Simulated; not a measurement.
# Geometry relaxation of C (part 2 of 2)

The same run, continued: C (slab, 8 atoms in the cell); DFT PBEsol, scalar-relativistic, plane waves, PAW, no spin polarisation; cutoff 420 eV, 12×8×1 k-mesh, Gaussian smearing of 0.05 eV. The structure derives from an entry of the Crystallography Open Database. The input holds or restrains some coordinates. It belongs to a series of runs on one base structure; here: clean slab, lower half held.

Geometry of the input (Å; fractional positions):
```
2.4589  0.0000  0.0000
-1.2295  3.6674  0.0000
0.0000  0.0000  23.9639
C  0.7968  0.5936  0.3547
C  0.3156  0.6312  0.3838
C  0.3530  0.7060  0.4419
C  0.8718  0.7436  0.4709
C  0.9092  0.8183  0.5291
C  0.4280  0.8560  0.5581
C  0.4654  0.9307  0.6162
C  0.9842  0.9683  0.6453
```

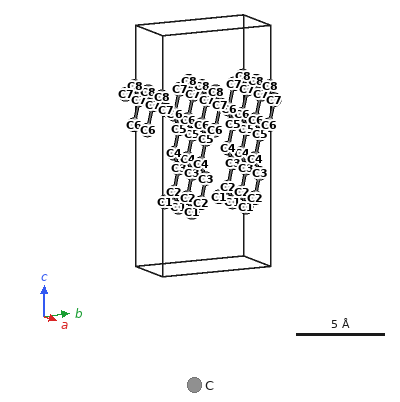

Fig. 1: The geometry at step 3 of the log (ball-and-stick view of the 2 × 2 repeat of the cell, with the vacuum cut short, seen slightly off an axis; neighbours outside the cell are drawn fainter; atoms are numbered from 1 in the order of the input).

### Output, continued
```
SCF iter   1: F=—  HF=-1966.652262 eV  |F-HF|=—  |Δ(HF+E_count)|=         —  Δρ=1.47e-3  dr2=3.24e-3  ethr=1.07e-4  p=0.027 e·Å  D=2.30e-2 V/Å  ΔV_dip=-0.55 eV  dr2_dipole=6.34e-5  V_vac-E_F(+/−)=6.20/6.75 eV  ⟨swp⟩=2.0  Hψ=2874  notcnv=0  defer=137
efield: sawtooth ramp at fractional position 0.9800 (handed on by an earlier solve), width 0.0400; the density the first Hamiltonian is built on has a dipole p = 0.027 e·Å; the dipole correction subtracts the counter field D = 2.30e-2 V/Å, which shifts the + side's vacuum level by -0.55 eV against the − side's; the planar-averaged density in the ramp window peaks in size at 2.1e-7 e/Å³
preconditioner: auto → LDOS  [metal: Δε(μ)=0.034 eV  Ē_g=13.680 eV  σ=0.050 eV  W_gap=0.37  n_scr=28 (ndim 8)  ℏωp=14.3 eV  f_vac=0.587  D(μ)=5.32/eV (n_scr^D=34)  β→1.0]
SCF iter   2: F=—  HF=-1966.651875 eV  |F-HF|=—  |Δ(HF+E_count)|=   3.87e-4  Δρ=1.02e-3  dr2=2.14e-3  ethr=1.01e-5  p=0.027 e·Å  D=2.27e-2 V/Å  ΔV_dip=-0.54 eV  dr2_dipole=1.16e-5  V_vac-E_F(+/−)=6.21/6.75 eV  ⟨swp⟩=2.0  Hψ=2386  notcnv=0  defer=137
SCF iter   3: F=—  HF=-1966.651271 eV  |F-HF|=—  |Δ(HF+E_count)|=   6.04e-4  Δρ=1.45e-4  dr2=4.59e-5  ethr=6.68e-6  p=0.027 e·Å  D=2.27e-2 V/Å  ΔV_dip=-0.54 eV  dr2_dipole=1.37e-5  V_vac-E_F(+/−)=6.20/6.75 eV  ⟨swp⟩=2.2  Hψ=1753  notcnv=0  defer=137
SCF iter   4: F=—  HF=-1966.651259 eV  |F-HF|=—  |Δ(HF+E_count)|=   1.19e-5  Δρ=3.84e-5  dr2=5.74e-6  ethr=1.43e-7  p=0.027 e·Å  D=2.26e-2 V/Å  ΔV_dip=-0.54 eV  dr2_dipole=2.10e-6  V_vac-E_F(+/−)=6.21/6.75 eV  ⟨swp⟩=2.3  Hψ=1769  notcnv=0  defer=137
SCF iter   5: F=—  HF=-1966.651260 eV  |F-HF|=—  |Δ(HF+E_count)|=   9.52e-7  Δρ=1.91e-5  dr2=1.19e-6  ethr=1.79e-8  p=0.027 e·Å  D=2.26e-2 V/Å  ΔV_dip=-0.54 eV  dr2_dipole=2.17e-7  V_vac-E_F(+/−)=6.21/6.75 eV  ⟨swp⟩=1.1  Hψ=1105  notcnv=0  defer=137
SCF iter   6: F=—  HF=-1966.651261 eV  |F-HF|=—  |Δ(HF+E_count)|=   6.35e-7  Δρ=1.13e-5  dr2=7.71e-7  ethr=3.73e-9  p=0.027 e·Å  D=2.25e-2 V/Å  ΔV_dip=-0.54 eV  dr2_dipole=3.46e-7  V_vac-E_F(+/−)=6.21/6.75 eV  ⟨swp⟩=1.8  Hψ=1232  notcnv=0  defer=137
SCF iter   7: F=-1966.651261 eV  HF=-1966.651261 eV  |F-HF|=4.20e-8  |Δ(HF+E_count)|=   2.04e-7  Δρ=3.33e-6  dr2=5.60e-8  ethr=3.13e-10  p=0.027 e·Å  D=2.25e-2 V/Å  ΔV_dip=-0.54 eV  dr2_dipole=2.23e-8  V_vac-E_F(+/−)=6.21/6.75 eV  ⟨swp⟩=16.4  Hψ=10032  notcnv=0
SCF 5 converged in 7 iterations: F = -1966.651261 eV  dr2 = 5.60e-8
relax step   5: F+E_penalty+E_count = -1966.65126126 eV  Δ(F+E_penalty+E_count) = -3.894e-4 eV  max|allowed force component| = 5.263e-3 eV/Å  Δτ_max = 0.0097 Å  (7 SCF iters, accepted)
```

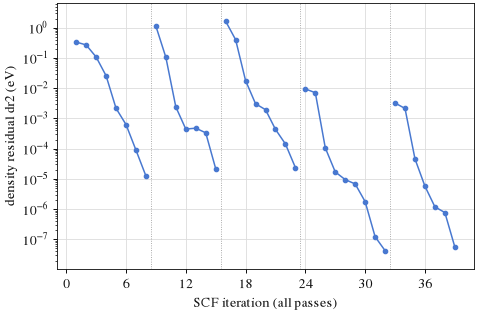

Fig. 2: Convergence of the self-consistent field: density residual dr2 against the SCF iteration. The dotted lines part the SCF passes of the relaxation: geometry steps, rejected trials and re-solves on a re-selected basis. The 5 passes take 7 to 9 iterations each, 39 in all.

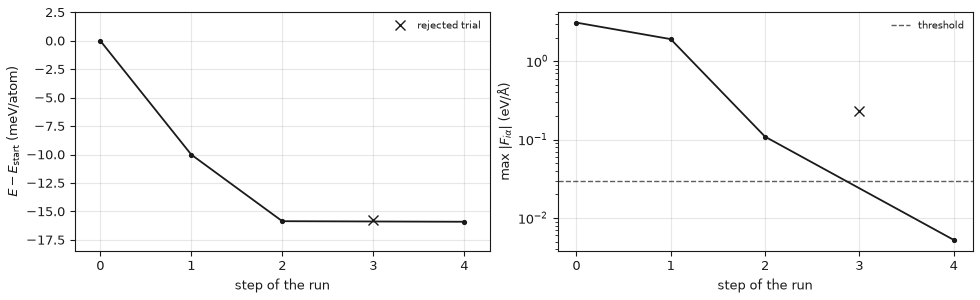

Fig. 3: Progress of the restrained relaxation, step by step (the first geometry is step 0 here and step 1 in the log).

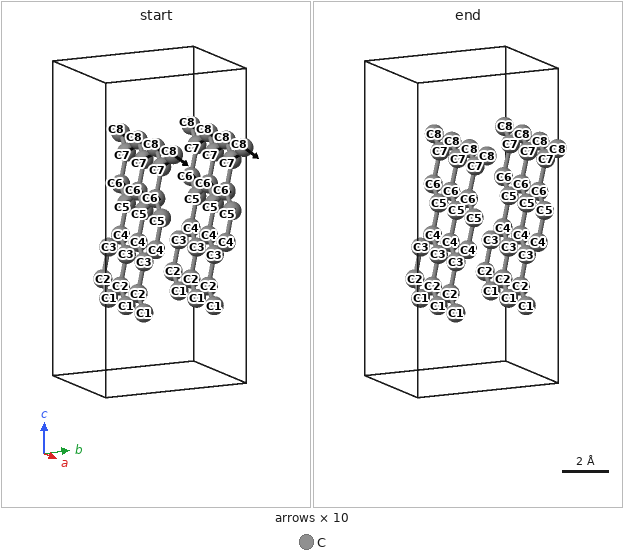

Fig. 4: Before (left) and after (right) the restrained relaxation, at one scale (ball-and-stick view of the 3 × 2 repeat of the cell, with the vacuum cut short, seen slightly off an axis). The black arrows give the displacements, magnified 10 times. The energy falls by 15.9 meV per atom in 4 geometry steps. The largest force component left free by the constraints goes from 3.1 to 0.0053 eV/Å. The line search rejected the trial step at point 3 (counted from 0) and went back. C8 moves most: 0.089 Å. The cell stays as it was. Among the contacts that change: C6–C7 1.420 → 1.471 Å, C7–C8 1.420 → 1.377 Å, C4–C5 1.420 → 1.433 Å, C5–C6 1.420 → 1.413 Å. Among the angles that change: C8–C7–C8 120.0° → 126.5°, C6–C7–C8 120.0° → 116.8°. (Atoms are counted from 1 in the order of the input.)

```
WARN: The output density's exchange-correlation potential varies sharply where the density is thin. Do not read a vacuum level from v_tot or v_xc, or from such a field of the output density. On a cell that repeats whose density bears no net charge and no dipole along the vacuum's axis use v_es (v_loc + v_h of the components); under efield.dipole_correction with no amplitude use v_es + v_field, which holds any external_charges[].barrier, or the levels of the report's work_function block, which leave it out; under a non-zero efield.amplitude the vacuum is tilted and has no level; on a cell that repeats and bears such a dipole with no correction it is tilted too, and efield.dipole_correction with no amplitude gives each side of its ramp a level where efield: is served; in a cell that repeats whose density bears a net charge (total_charge, or a fill off its count) it is curved and has none; of a slab under crystal.periodic whose density bears no net charge use v_es, which has a level on each side, short of where the two are joined; of another it falls or rises all the way out and has none; of a slab beside external_charges read slab_vacuum_level instead, which it has where they leave it neutral. The grid or the basis barely resolves most such structure, and the values can differ between equally converged runs; as a rule a tighter scf.convergence.dr2_threshold does not remove it. Where the density itself ripples (under the LDA too) a higher basis.ecutwfc lessens it. The files hold the spikes' plane waves up to the density's cutoff. Files: v_tot_of_output_density and the like, and their columns of v_z.tsv (output.write_potential); v_xc_of_output_density and the like, and their columns of v_comp_z.tsv (output.write_potential_components). Measured: with its Gaussian average of σ = 0.25 Å subtracted twice, the exchange-correlation potential is over 0.1 eV at 26 of the grid points where the equally averaged density (valence and model cores) is under 1e-3 e/Å³, and 0.172 eV at the most among them, at an averaged density of 1.5e-7 e/Å³. The input density's (outcome.potential() and, of a run that writes arrays, v_tot and v_xc) is over 0.1 eV, so measured, at 385 points of its own thin density, 0.189 eV at the most. See output.write_potential in the manual, Limitations
SCF converged after 7 iterations
Free energy (F): -1966.651261 eV
Harris-Foulkes:  -1966.651261 eV  (|F-HF|=4.20e-8)
Internal energy: -1966.644622 eV  (E = F + TS)
E sigma→0 (E₀):  -1966.647942 eV
Entropy (-TS):   -0.006639 eV (-0.830 meV/atom)
Fermi energy:    -2.147790 eV
Dipole field:    D = 0.022296 V/Å  (p = 0.026628 e·Å, saw-weighted, corrected)
Work function:   Φ+ = 6.2103 eV   Φ− = 6.7446 eV
Levels:          The Fermi level and band energies are counted from a zero that moves with the ramp; work functions are not
--- Per-component energies (eV) ---
  E_band       = -337.318862
  E_kinetic    = 714.341464
  E_local      = -18878.866707  (includes V_loc(G=0)·N_el)
  E_nonlocal   = 220.758832
  E_hartree    = 9063.485022
  E_xc         = -376.042536
  E_vxc        = -466.860842  (∫ρ·V_xc dr)
  E_paw        = -762.349463  (= ΣΔE_a)
  E_vpaw       = -53.657426  (= ΣTr[D̂ρ^β])
  E_aug_tail   = 0.000063  (compensation charges beyond the density's cutoff)
  E_efield     = 0.000297  (sawtooth field / dipole correction)
  E_vefield    = 0.001566  (∫n·V_field dr)
  E_ewald      = 8051.859602
  E_core_change = 0.168804  (= ΣΔE_core)
  E_smearing   = -0.006639  (= −TS)
  E_closure    = 0.000000  (closes the sum)
  Σ components = -1966.651261   (vs F -1966.651261, Δ=0.00e0)
--- Forces (eV/Å), atoms counted from 1 ---
  atom   1  C     -0.00000676     0.36572576     1.94471218
  atom   2  C     -0.00000117    -0.57735219    -2.96809582
  atom   3  C      0.00003178     0.21976514     1.24001066
  atom   4  C     -0.00002386    -0.01473383    -0.21760351
  atom   5  C     -0.00000381     0.00209248    -0.00037852
  atom   6  C      0.00000074    -0.00155866     0.00490890
  atom   7  C      0.00001483     0.00526343    -0.00280969
  atom   8  C     -0.00001279     0.00075518    -0.00059135
  max |Σ_I F_I| component: 1.53e-4 eV/Å
--- Band table (eV; the first three rows and the last of 50) ---
  k-point 0: bands = ["-21.3556", "-20.3007", "-18.6938", "-16.7835", "-13.3308", "-10.3101", "-8.6643", "-8.3562", "-7.6102", "-7.5255", "-7.1655", "-6.4592", "-6.1544", "-5.3310", "-4.7357", "-2.3278", "-1.9581", "1.2223", "2.0535", "3.3663", "3.8166", "3.8795", "4.3320", "4.7057"]
  k-point 1: bands = ["-21.3318", "-20.2798", "-18.6769", "-16.7709", "-13.3237", "-10.3053", "-8.9022", "-8.3599", "-7.8081", "-7.5286", "-7.1645", "-6.4616", "-6.2987", "-5.3327", "-4.8276", "-2.2862", "-1.9171", "1.1851", "2.5523", "3.6748", "3.8942", "4.0971", "4.5066", "4.8679"]
  k-point 2: bands = ["-21.2730", "-20.2286", "-18.6358", "-16.7405", "-13.3071", "-10.2943", "-9.4053", "-8.3687", "-8.2474", "-7.5360", "-7.1613", "-6.6408", "-6.4669", "-5.3369", "-5.0617", "-2.1923", "-1.8251", "1.0352", "3.6161", "3.9032", "4.4176", "4.9016", "5.1564", "5.4281"]
  k-point 49: bands = ["-17.0100", "-17.0007", "-16.3472", "-15.5903", "-14.4551", "-14.4475", "-12.9805", "-12.9038", "-9.9229", "-9.6490", "-8.8007", "-4.7208", "-4.5763", "-4.2642", "-2.6699", "-2.4291", "-1.7938", "-1.3056", "-0.2166", "0.2903", "0.6698", "6.0865", "7.1766", "8.1801"]
--- Relaxed structure (5 steps of the walk, 4 accepted, 0 SCFs on fresh bases) ---
  F+E_penalty+E_count = -1966.65126126 eV   max|allowed force component| = 5.263e-3 eV/Å
  atoms:
    - { symbol: C, position: [0.7967867866, 0.5935735732, 0.3546997882] }
    - { symbol: C, position: [0.315595284, 0.631190568, 0.3837555834] }
    - { symbol: C, position: [0.3529778219, 0.7059556438, 0.44188133100000004] }
    - { symbol: C, position: [0.8717863193, 0.7435726386, 0.47093712620000006] }
    - { symbol: C, position: [0.9114590475051363, 0.8229167302195282, 0.5294957345475483] }
    - { symbol: C, position: [0.4314731978131044, 0.8629455112715223, 0.557891120050874] }
    - { symbol: C, position: [0.47464151507741575, 0.9492814399425208, 0.6178463417202147] }
    - { symbol: C, position: [0.9937938434506642, 0.9875859174668531, 0.6430381248871611] }
```

### Trajectory as extended XYZ (Å, eV, eV/Å), 5 frames, from step=1 to step=5
```
8
Lattice="2.4589 0.0000 0.0000 -1.2295 3.6674 0.0000 0.0000 0.0000 23.9639" Properties=species:S:1:pos:R:3:forces:R:3 step=1 energy=-1966.52400
C     1.2295    2.1769    8.5000    0.0000   0.3961   2.0747
C     0.0000    2.3149    9.1963    0.0000  -0.6000  -3.1028
C     0.0000    2.5891   10.5892    0.0001   0.2299   1.1932
C     1.2295    2.7270   11.2855   -0.0001  -0.1012  -0.5181
C     1.2295    3.0012   12.6784    0.0001   0.1012   0.5181
C     0.0000    3.1392   13.3747   -0.0001  -0.2298  -1.1932
C     0.0000    3.4134   14.7676    0.0000   0.6007   3.1035
C     1.2295    3.5513   15.4639    0.0000  -0.3982  -2.0756
8
Lattice="2.4589 0.0000 0.0000 -1.2295 3.6674 0.0000 0.0000 0.0000 23.9639" Properties=species:S:1:pos:R:3:forces:R:3 step=2 energy=-1966.60406
C     1.2295    2.1769    8.5000    0.0000   0.3905   2.0721
C     0.0000    2.3149    9.1963    0.0000  -0.6026  -3.1147
C     0.0000    2.5891   10.5892    0.0000   0.2403   1.2458
C     1.2295    2.7270   11.2855    0.0000  -0.0737  -0.3927
C     1.2295    3.0042   12.6838    0.0000   0.0785   0.3844
C     0.0000    3.1430   13.3768    0.0000  -0.1756  -0.8435
C     0.0000    3.4235   14.7868    0.0000   0.3928   1.9114
C     1.2295    3.5589   15.4466    0.0000  -0.2486  -1.2629
8
Lattice="2.4589 0.0000 0.0000 -1.2295 3.6674 0.0000 0.0000 0.0000 23.9639" Properties=species:S:1:pos:R:3:forces:R:3 step=3 energy=-1966.65087
C     1.2295    2.1769    8.5000    0.0000   0.3657   1.9443
C     0.0000    2.3149    9.1963    0.0000  -0.5790  -2.9733
C     0.0000    2.5891   10.5892    0.0000   0.2173   1.2267
C     1.2295    2.7270   11.2855    0.0000  -0.0311  -0.3183
C     1.2295    3.0174   12.6858    0.0002   0.0067   0.0784
C     0.0000    3.1624   13.3657   -0.0002   0.0339   0.1090
C     0.0000    3.4767   14.8052    0.0000  -0.0233  -0.0301
C     1.2295    3.6123   15.4108    0.0000   0.0110  -0.0380
8
Lattice="2.4589 0.0000 0.0000 -1.2295 3.6674 0.0000 0.0000 0.0000 23.9639" Properties=species:S:1:pos:R:3:forces:R:3 step=4 energy=-1966.65023 accepted=F
C     1.2295    2.1769    8.5000    0.0000   0.3658   1.9443
C     0.0000    2.3149    9.1963    0.0000  -0.5795  -2.9717
C     0.0000    2.5891   10.5892    0.0000   0.2241   1.2796
C     1.2295    2.7270   11.2855   -0.0001   0.0355  -0.0141
C     1.2295    3.0220   12.6948   -0.0002  -0.0464  -0.2315
C     0.0000    3.1707   13.3748    0.0002  -0.0331  -0.1259
C     0.0000    3.4903   14.8073    0.0001   0.0172   0.0496
C     1.2294    3.6323   15.4089    0.0000   0.0164   0.0698
8
Lattice="2.4589 0.0000 0.0000 -1.2295 3.6674 0.0000 0.0000 0.0000 23.9639" Properties=species:S:1:pos:R:3:forces:R:3 step=5 energy=-1966.65126
C     1.2295    2.1769    8.5000    0.0000   0.3657   1.9447
C     0.0000    2.3149    9.1963    0.0000  -0.5774  -2.9681
C     0.0000    2.5891   10.5892    0.0000   0.2198   1.2400
C     1.2295    2.7270   11.2855    0.0000  -0.0147  -0.2176
C     1.2295    3.0180   12.6888    0.0000   0.0021  -0.0004
C     0.0000    3.1648   13.3693    0.0000  -0.0016   0.0049
C     0.0000    3.4814   14.8060    0.0000   0.0053  -0.0028
C     1.2295    3.6219   15.4097    0.0000   0.0008  -0.0006
```

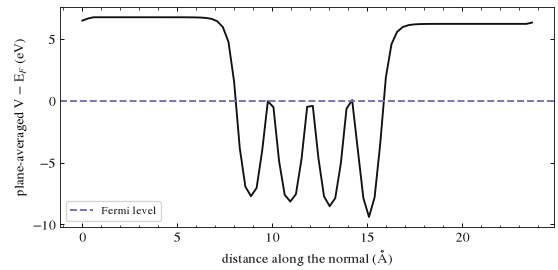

Fig. 5: Plane average of the electrostatic potential energy of an electron across the cell, from the Fermi level. The vacuum level lies 6.21 eV above the Fermi level on the upper side and 6.74 eV on the lower.

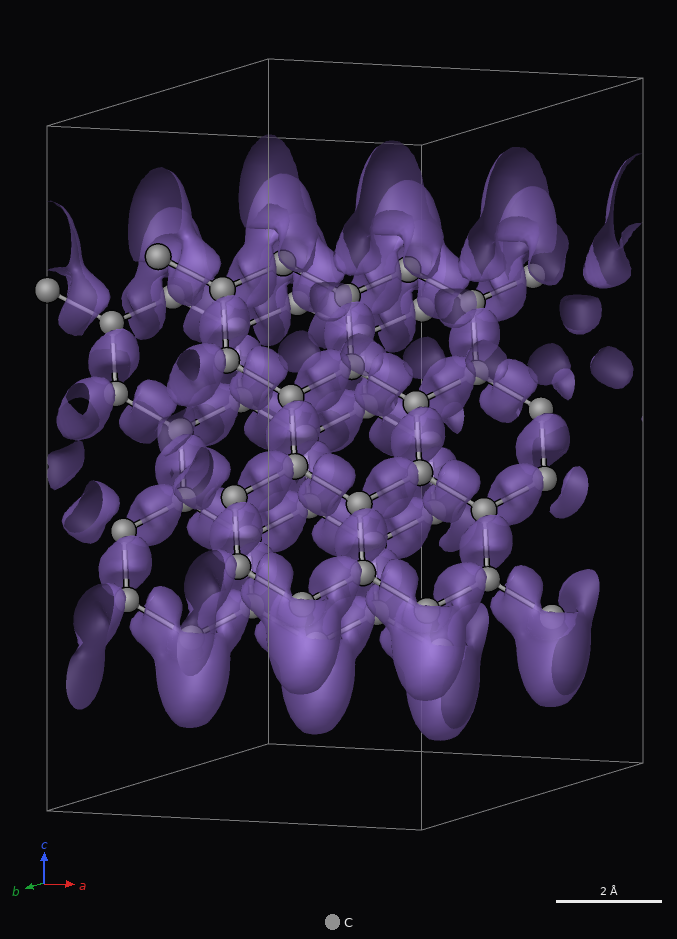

Fig. 6: Isosurface of the electron localisation function at 0.7 (purple), seen at an oblique angle. Only the valence region is drawn (cores and ρ < 0.01 e/Å³ removed). Sticks mark near contacts. The fields are those of the smooth PAW valence density.

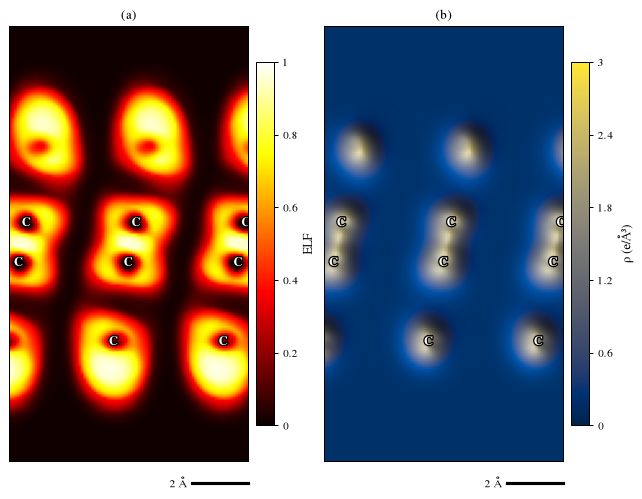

Fig. 7: (a) electron localisation function; (b) valence charge density (pseudo) on the (100) plane of the calculation cell, a cut from vacuum to vacuum. Atoms in the plane: C. C–C (1.43 Å): the density is about 2 e/Å³ at the midpoint; the ELF peaks at about 0.95 between the atoms, which marks localised, shared-pair bonding. The density dies away to nearly zero in the vacuum.

A run of the PBEsol relaxation behind this (8 atoms in its input) took 36 s of wall time on 2 threads of Intel Xeon 6975P-C (Granite Rapids), with a peak memory of 0.57 GiB. Command: `dft run input.yaml --threads 2 --pin off --max-ram 5120MiB --backend cpu --events-out ev --progress --plain --runs-dir out`. The host was shared with other jobs. The program was a development build.
